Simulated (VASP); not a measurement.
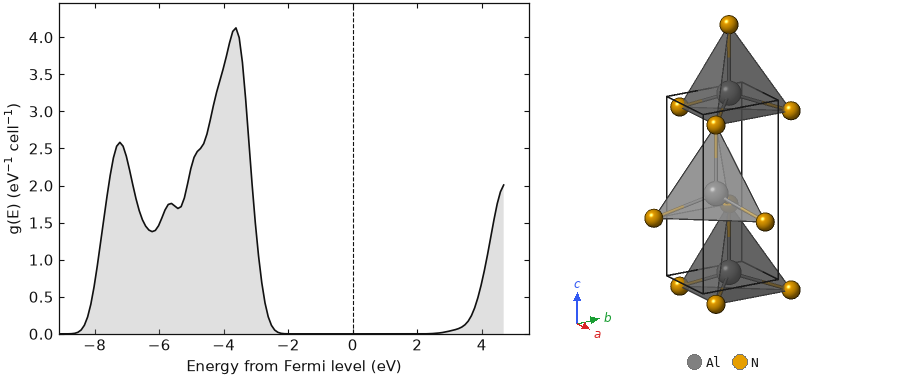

Density of states, beside the structure. Energies are counted from the Fermi level, put mid-gap where there is a gap. The DOS curve is built from the levels of the k mesh with Gaussians 0.55 eV wide, which also blur the band edges; ripples of that width can come from the mesh.

System: wurtzite AlN, space group P6_3mc (No. 186), 4 atoms in the cell.

```xyz
4
Lattice="3.1131 0.0000 0.0000 -1.5566 2.6960 0.0000 0.0000 0.0000 4.9818" Properties=species:S:1:pos:R:3 pbc="T T T"
Al    0.0000    1.7974    4.9768
Al    1.5566    0.8987    2.4859
N     0.0000    1.7974    1.8981
N     1.5566    0.8987    4.3890
```

Method: TB-mBJ, VASP PAW PBE potentials, release 64 (Al, N), no spin polarisation, no spin-orbit coupling, 12×12×6 k mesh, 520 eV cutoff, Gaussian smearing of 0.03 eV (VASP 6.6.1).

### Metal or insulator, going by the density of states?

There is a gap; over the k points computed it is 5.35 eV (direct to within 0.02 eV).

### Where is the tallest peak of the filled states in the window?

Within the window shown, the tallest peak of the filled states lies 0.9 eV under the valence-band top, at about 4.1 states per eV and cell.

The PAW data sets were made with another functional. This is a model potential built to give gaps, with no total energy.

The TB-mBJ band structure behind this (4 atoms in its input) needed 73 s of wall time on one MPI rank of Intel Xeon 6975P-C (Granite Rapids). The command was `mpirun -np 1 vasp_std > vasp.out`. The host was shared with other jobs, which can slow a run.
